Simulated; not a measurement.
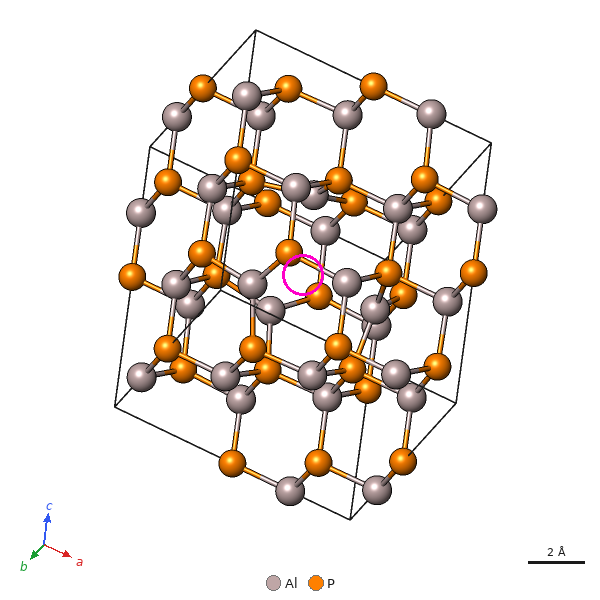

Drawn in the ball-and-stick manner and seen from a general direction. The parallelepiped is the supercell. The host is AlP, in a cell of 32 sites, and the cell carries a charge of +3. A ring marks the defect's site.

### Describe the defect.

A phosphorus vacancy. Around the empty site lie four Al at about 2.9 Å.

The atoms were relaxed in the host's cell with the program, DFT PBE, scalar-relativistic, plane waves, PAW.

Run time: the PBE relaxation behind this (31 atoms in its input) took 27 s of wall time on 4 threads of Arm Neoverse V1, with a peak memory of 0.94 GiB. The machine was shared with other jobs. The program was a development build.
